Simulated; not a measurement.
## BaTiO3: one change and its effect

System: BaTiO3 (Amm2, 5 atoms in the cell).
Method of the first run: DFT, PBE, plane waves, PAW, no spin polarisation.

The structure derives from an entry of the Crystallography Open Database. The geometry comes from this level: r2SCAN. Text and figures count atoms from 1; the logs count them from 0 in places.

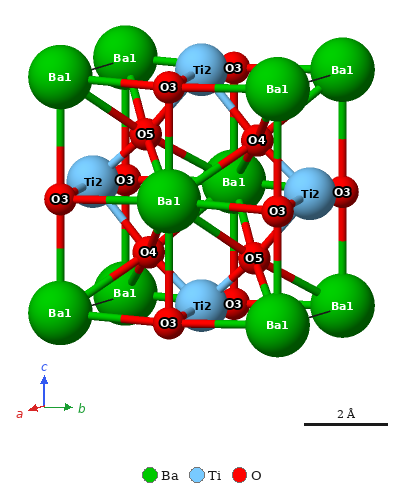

Figure 1. The structure (ball-and-stick view of the cell 2 times as large as that of the calculation, set on its symmetry axes, seen slightly off an axis; atoms are numbered from 1 in the order of the input).

### The input, the first run
```yaml
crystal:
  lattice:
    - [3.9634143948, 0.0, 0.0]
    - [0.0, 2.857746233, 2.8742108652]
    - [0.0, -2.857746233, 2.8742108652]
  atoms:
    - { symbol: Ba, position: [0.0, 0.0084123024, 0.0084123024] }
    - { symbol: Ti, position: [0.5, 0.5239607261, 0.5239607261] }
    - { symbol: O, position: [0.0, 0.4903884316, 0.4903884316] }
    - { symbol: O, position: [0.5, 0.493972626, 0.9801459139] }
    - { symbol: O, position: [0.5, 0.9801459139, 0.493972626] }
kpoints:
  mp_grid: { grid: [6, 6, 6] }
  band_path:
    path:
      - [0.0, 0.0, 0.0]
      - [0.0, 0.5, 0.5]
      - [0.0, 0.5028559968, 0.4971440032]
      - [0.0, 0.4971440032, -0.4971440032]
      - [0.5, 0.0, 0.0]
      - [0.5, 0.4971440032, -0.4971440032]
      - [0.5, 0.5028559968, 0.4971440032]
      - [0.5, 0.5, 0.5]
      - [0.0, 0.5, 0.0]
    npoints: 1
hamiltonian:
  xc: pbe
scf:
  occupations: { method: fixed }
  n_extra_bands: 5
output:
  forces: true
  stress: true
  eigenvalues: true
```

Launched with:
```bash
dft run input.yaml --threads 2 --pin off --max-ram 3686MiB --backend cpu --events-out ev --progress --plain --runs-dir out
```

Hardware: 2 threads of Arm Neoverse V1, 24 GiB of memory available, shared host.

### Output, shortened to warnings, some set-up lines, iterations and results (the first run)
```
Basis set: ecut = 420 eV, 1293 PW (Γ), exchange–correlation on 54×60×60 points (8 copies of the dense FFT grid, shifted against one another)
Symmetry: 4 space group operations
k-points: 52 of 216 (time reversal used)
Initial density: superposition of atomic densities (neutral atoms: chi_scale 0, normalization atom), corrected by the library's trained network
[...]
SCF iter   1: F=—  HF=-10159.613258 eV  |F-HF|=—  |Δ(HF+E_count)|=         —  Δρ=1.47e-3  dr2=7.87e-4  ethr=1.77e-3  ⟨swp⟩=4.5  Hψ=5513  notcnv=0  defer=116
SCF iter   2: F=—  HF=-10159.613659 eV  |F-HF|=—  |Δ(HF+E_count)|=   4.01e-4  Δρ=8.43e-4  dr2=2.50e-4  ethr=1.97e-6  ⟨swp⟩=2.0  Hψ=2863  notcnv=0  defer=154
SCF iter   3: F=—  HF=-10159.613754 eV  |F-HF|=—  |Δ(HF+E_count)|=   9.46e-5  Δρ=4.50e-4  dr2=5.44e-5  ethr=6.25e-7  ⟨swp⟩=2.0  Hψ=1820  notcnv=0  defer=156
SCF iter   4: F=—  HF=-10159.613768 eV  |F-HF|=—  |Δ(HF+E_count)|=   1.36e-5  Δρ=1.90e-4  dr2=1.22e-5  ethr=1.36e-7  ⟨swp⟩=2.9  Hψ=2394  notcnv=0  defer=64
SCF iter   5: F=—  HF=-10159.613781 eV  |F-HF|=—  |Δ(HF+E_count)|=   1.33e-5  Δρ=4.49e-5  dr2=1.18e-6  ethr=3.04e-8  ⟨swp⟩=2.4  Hψ=1998  notcnv=0  defer=86
SCF iter   6: F=—  HF=-10159.613781 eV  |F-HF|=—  |Δ(HF+E_count)|=   4.25e-7  Δρ=1.55e-5  dr2=1.63e-7  ethr=2.95e-9  ⟨swp⟩=2.4  Hψ=2127  notcnv=0  defer=96
SCF iter   7: F=-10159.613781 eV  HF=-10159.613781 eV  |F-HF|=4.15e-9  |Δ(HF+E_count)|=   4.25e-8  Δρ=4.03e-6  dr2=9.45e-9  ethr=2.50e-10  ⟨swp⟩=10.3  Hψ=7365  notcnv=0
SCF 1 converged in 7 iterations: F = -10159.613781 eV  dr2 = 9.45e-9
NSCF: frozen V_eff on 9 k-points
SCF converged after 7 iterations
Free energy (F): -10159.613781 eV
Harris-Foulkes:  -10159.613781 eV  (|F-HF|=4.15e-9)
Internal energy: -10159.613781 eV  (E = F + TS)
E sigma→0 (E₀):  -10159.613781 eV
Fermi energy:    10.091837 eV
--- Per-component energies (eV) ---
  E_band       = -147.647333
  E_kinetic    = 970.831459
  E_local      = -2140.797891  (includes V_loc(G=0)·N_el)
  E_nonlocal   = 203.921078
  E_hartree    = 837.064840
  E_xc         = -491.519769
  E_vxc        = -546.185157  (∫ρ·V_xc dr)
  E_paw        = -6744.923746  (= ΣΔE_a)
  E_vpaw       = -309.555871  (= ΣTr[D̂ρ^β])
  E_aug_tail   = 0.007404  (compensation charges beyond the density's cutoff)
  E_ewald      = -2794.197157
  E_smearing   = -0.000000  (= −TS)
  E_closure    = -0.000000  (closes the sum)
  Σ components = -10159.613781   (vs F -10159.613781, Δ=0.00e0)
--- Forces (eV/Å), atoms counted from 1 ---
  atom   1  Ba     0.00000000     0.00000000     0.01499805
  atom   2  Ti    -0.00000000     0.00000000    -0.05480581
  atom   3  O     -0.00000000     0.00000000    -0.05184890
  atom   4  O      0.00000000    -0.09117400     0.04582614
  atom   5  O     -0.00000000     0.09117400     0.04582614
  max |Σ_I F_I| component: 4.37e-6 eV/Å
--- Stress (GPa, compression-positive) ---
        3.109415      -0.000000       0.000000
       -0.000000       3.261279      -0.000000
        0.000000      -0.000000       3.139871
  P = ⅓ Tr σ = 3.1702 GPa (31.702 kbar)
```

The second run used a changed input.

### The two runs side by side

| quantity | the first run | the second run |
| --- | --- | --- |
| outcome | converged | converged |
| free energy per atom (eV) | −2031.9228 | −2036.7671 |
| gap on the mesh (eV) | 2.29 | 2.66 |
| pressure (GPa) | 3.17 | 0.01 |
| largest force (eV/Å) | 0.102 | 0.002 |
| SCF iterations | 7 | 9 |
| irreducible k-points | 52 | 52 |
| plane waves at Γ | 1293 | 1679 |
| wall time (shared host) | 6.5 s | 14 s |

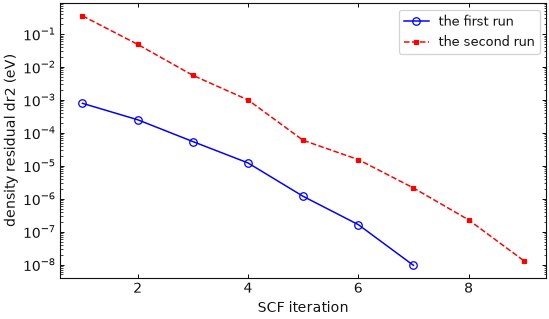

Figure 2. Convergence of the two runs: density residual dr2 against the SCF iteration. The first run takes 7 iterations in all, and the second run takes 9.

What was changed in the input?

The change (lines with − go, lines with + come):
```diff
-  xc: pbe
+  xc: r2scan
```

The total energies belong to different methods, so their difference says nothing on which is more stable or more accurate. The gap on the mesh goes from 2.29 to 2.66 eV. The pressure goes from 3.17 to 0.01 GPa. The largest force goes from 0.102 to 0.002 eV/Å. The functional changes from PBE to r2SCAN. The SCF takes 9 iterations against 7. The default cutoff goes from 420 to 500 eV with the change. The plane waves at Γ go from 1293 to 1679. On the same kind of shared host the second run took about 2.1 times as long.

### Output, shortened to warnings, some set-up lines, iterations and results (the second run)
```
Basis set: ecut = 500 eV, 1679 PW (Γ), exchange–correlation on 120×120×120 points (64 copies of the dense FFT grid, shifted against one another)
Symmetry: 4 space group operations
k-points: 52 of 216 (time reversal used)
Initial density: superposition of atomic densities (neutral atoms: chi_scale 0, normalization atom), corrected by the library's trained network
[...]
SCF iter   1: F=—  HF=-10183.737841 eV  |F-HF|=—  |Δ(HF+E_count)|=         —  Δρ=2.09e-2  dr2=3.57e-1  dr2_τ=2.44e-1  ethr=1.77e-3  ⟨swp⟩=4.8  Hψ=5557  notcnv=0  defer=117
SCF iter   2: F=—  HF=-10183.842765 eV  |F-HF|=—  |Δ(HF+E_count)|=   1.05e-1  Δρ=1.10e-2  dr2=4.87e-2  dr2_τ=1.97e-2  ethr=8.92e-4  ⟨swp⟩=3.3  Hψ=2867  notcnv=0  defer=81
SCF iter   3: F=—  HF=-10183.836134 eV  |F-HF|=—  |Δ(HF+E_count)|=   6.63e-3  Δρ=3.56e-3  dr2=5.58e-3  dr2_τ=4.24e-4  ethr=1.22e-4  ⟨swp⟩=2.5  Hψ=1903  notcnv=0  defer=121
SCF iter   4: F=—  HF=-10183.835395 eV  |F-HF|=—  |Δ(HF+E_count)|=   7.38e-4  Δρ=1.48e-3  dr2=1.00e-3  dr2_τ=1.62e-4  ethr=1.39e-5  ⟨swp⟩=2.3  Hψ=2203  notcnv=0  defer=151
SCF iter   5: F=—  HF=-10183.835256 eV  |F-HF|=—  |Δ(HF+E_count)|=   1.39e-4  Δρ=3.48e-4  dr2=5.93e-5  dr2_τ=5.73e-6  ethr=2.50e-6  ⟨swp⟩=2.0  Hψ=1796  notcnv=0  defer=155
SCF iter   6: F=—  HF=-10183.835260 eV  |F-HF|=—  |Δ(HF+E_count)|=   4.34e-6  Δρ=1.66e-4  dr2=1.54e-5  dr2_τ=2.29e-6  ethr=1.48e-7  ⟨swp⟩=2.0  Hψ=2017  notcnv=0  defer=53
SCF iter   7: F=—  HF=-10183.835259 eV  |F-HF|=—  |Δ(HF+E_count)|=   1.92e-6  Δρ=5.43e-5  dr2=2.12e-6  dr2_τ=1.13e-7  ethr=3.84e-8  ⟨swp⟩=2.0  Hψ=1920  notcnv=0  defer=53
SCF iter   8: F=—  HF=-10183.835259 eV  |F-HF|=—  |Δ(HF+E_count)|=   7.19e-8  Δρ=1.75e-5  dr2=2.27e-7  dr2_τ=1.44e-8  ethr=5.29e-9  ⟨swp⟩=2.5  Hψ=1960  notcnv=0  defer=53
SCF iter   9: F=-10183.835258 eV  HF=-10183.835258 eV  |F-HF|=1.10e-8  |Δ(HF+E_count)|=   2.95e-8  Δρ=4.31e-6  dr2=1.31e-8  dr2_τ=2.42e-10  ethr=2.50e-10  ⟨swp⟩=10.0  Hψ=6765 …
SCF 1 converged in 9 iterations: F = -10183.835258 eV  dr2 = 1.31e-8
NSCF: frozen V_eff on 9 k-points
SCF converged after 9 iterations
Free energy (F): -10183.835258 eV
Harris-Foulkes:  -10183.835258 eV  (|F-HF|=1.10e-8)
Internal energy: -10183.835258 eV  (E = F + TS)
E sigma→0 (E₀):  -10183.835258 eV
Fermi energy:    9.778084 eV
--- Per-component energies (eV) ---
  E_band       = -181.596645
  E_kinetic    = 974.149845
  E_local      = -2138.815375  (includes V_loc(G=0)·N_el)
  E_nonlocal   = 199.822149
  E_hartree    = 836.025901
  E_xc         = -475.255721
  E_vxc        = -604.277214  (∫ρ·V_xc dr)
  E_paw        = -6785.289182  (= ΣΔE_a)
  E_vpaw       = -321.390476  (= ΣTr[D̂ρ^β])
  E_aug_tail   = 0.003145  (compensation charges beyond the density's cutoff)
  E_vtau       = 36.859403  (kinetic-family band-sum trace: ∫τ·v_τ [+ j·A + Jᵃ·Aᵃ] dr)
  E_ewald      = -2794.197157
  E_core_change = -0.278864  (= ΣΔE_core)
  E_smearing   = -0.000000  (= −TS)
  E_closure    = 0.000000  (closes the sum)
  Σ components = -10183.835258   (vs F -10183.835258, Δ=0.00e0)
--- Forces (eV/Å), atoms counted from 1 ---
  atom   1  Ba     0.00000000     0.00000000    -0.00059755
  atom   2  Ti    -0.00000000     0.00000000    -0.00031707
  atom   3  O      0.00000000     0.00000000    -0.00136774
  atom   4  O      0.00000000     0.00111201     0.00117042
  atom   5  O     -0.00000000    -0.00111201     0.00117042
  max |Σ_I F_I| component: 5.85e-5 eV/Å
--- Stress (GPa, compression-positive) ---
        0.005633      -0.000000       0.000000
       -0.000000       0.021334      -0.000000
        0.000000      -0.000000       0.002928
  P = ⅓ Tr σ = 0.0100 GPa (0.100 kbar)
```
